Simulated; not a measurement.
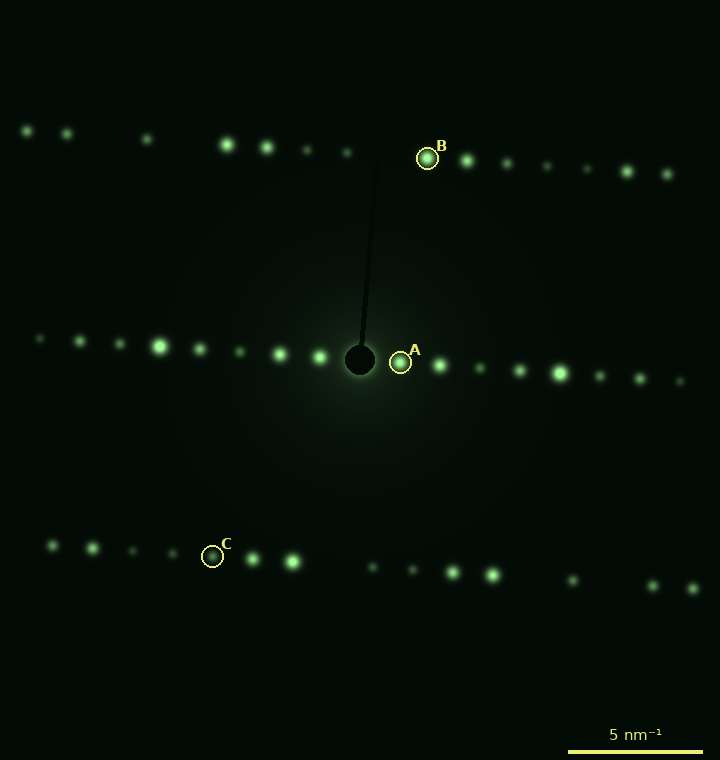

Kinematic zone-axis pattern, calculated for 100 keV electrons with B = 0.3 Å². The zone axis points towards the electron source and the pattern is seen from the source side.

TePt, space group R-3m (No. 166), a = 3.957 Å, c = 19.945 Å (hexagonal axes). Structure: coordinates from a relaxation in a fixed cell with DFT PBEsol, scalar-relativistic, plane waves, PAW.

Spot A is indexed 0 0 -3 and spot B -1 3 -4.

Q: Index the other marked spot.

A: C = −2A − B = 1 -3 10 (d = 1.086 Å).

Q: Give [uvw].

A: The cross product of A and B is parallel to [310]; every spot obeys hu + kv + lw = 0.

Run time: the PBEsol relaxation behind this (4 atoms in its input) took 66 s (wall time) on 4 threads of Intel Xeon at 2.5 GHz (Skylake/Cascade Lake), with a peak memory of 0.88 GiB. The host was shared, and the program was a development build.
